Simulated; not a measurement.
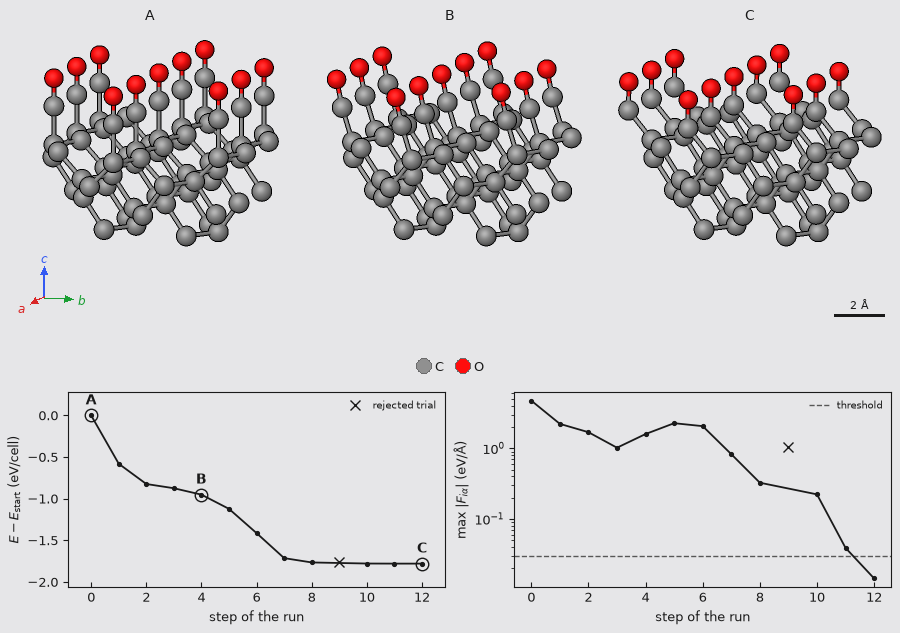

Frames of a constrained relaxation of a slab of composition C$_{13}$O (cut from the Fd-3m phase), marked on the history of the run. Style: ball-and-stick. Shown: the atoms within 5.8 Å of the atom that moves most (axes of the 3 × 2 repeat of the cell, outlined in the plane, without the vacuum), slightly off an axis.

Case: CO put at a top C site. The slab is the (1 1 0) face of C with CO on it. 6 atoms are held fixed.

The calculation used an electronic-structure code, DFT PBEsol, scalar-relativistic, plane waves, PAW.

Input file:
```yaml
crystal:
  lattice:
    - [2.5129226041, 0.0, 0.0]
    - [0.0, 3.5538092279, 0.0]
    - [0.0, 0.0, 26.4323065103]
  atoms:
    - { symbol: C, position: [0.5, 0.0, 0.3215761741] }
    - { symbol: C, position: [0.0, 0.25, 0.3215761741] }
    - { symbol: C, position: [0.0, 0.5, 0.3691112351] }
    - { symbol: C, position: [0.5, 0.75, 0.3691112351] }
    - { symbol: C, position: [0.5, 0.0, 0.4166462961] }
    - { symbol: C, position: [0.0, 0.25, 0.4166462961] }
    - { symbol: C, position: [0.0, 0.5012213665, 0.4639707316] }
    - { symbol: C, position: [0.5, 0.7487786335, 0.4639707316] }
    - { symbol: C, position: [0.5, 0.0097937655, 0.5127526596] }
    - { symbol: C, position: [0.0, 0.2402062345, 0.5127526596] }
    - { symbol: C, position: [0.0, 0.5296167306, 0.5526411805] }
    - { symbol: C, position: [0.5, 0.7203832694, 0.5526411805] }
    - { symbol: C, position: [0.0, 0.5296167306, 0.6124165164] }
    - { symbol: O, position: [0.0, 0.5296167306, 0.6559238811] }
basis:
  ecutwfc: 420
kpoints:
  mp_grid: { grid: [11, 8, 1] }
hamiltonian:
  xc: pbesol
scf:
  occupations: { method: gaussian, width: 0.05 }
output:
  forces: true
  eigenvalues: true
relax:
  adjacent_minimum: "off"
  f_tol: 0.03
  max_steps: 70
  constraints: [{ sites: [0, 1, 2, 3, 4, 5] }]
efield:
  axis: 3
  dipole_correction: true
  ramp_width: 0.04
```

Launched with:
```bash
dft run input.yaml --threads 1 --pin off --max-ram 2560MiB --backend cpu --events-out ev --progress --plain --runs-dir out
```

> Describe the path.

C13 moves most: 1.12 Å at 77° to the normal (−c side). By element the largest moves are C 1.12 Å, O 1.11 Å. The lattice vectors keep their values. Near-neighbour distances that change, for instance: C11–C12 1.428 → 1.539 Å, C10–C11 1.473 → 1.570 Å, C11–C13 1.580 → 1.519 Å, C7–C10 1.588 → 1.535 Å. Among the angles between lasting bonds that change: C11–C13–O14 180.0° → 138.0°, C10–C11–C13 135.7° → 103.2°, C12–C11–C13 90.0° → 112.9°. The energy falls by 1.779 eV per cell of the calculation in 11 accepted moves (12 points after the start). Largest force component left free by the constraints: 4.7 eV/Å at the start, 0.014 eV/Å at the end. The line search rejected the trial step at point 9 of the run, counted from 0. From step 0 to 4: O14 moves most (0.76 Å), energy −0.951 eV per cell of the calculation. From step 4 to 12: C13 moves most (0.61 Å), energy −0.828 eV per cell of the calculation.

Limits of the set-up: the periodic images lie only 2.5 Å apart, so the values are limited by the cell's size.

Run time: the PBEsol relaxation behind this (14 atoms in its input) took 19 min on one thread of Intel Xeon at 2.5 GHz (Skylake/Cascade Lake), with a peak memory of 0.55 GiB. The host was shared, so the time is rough. The program was a development build.
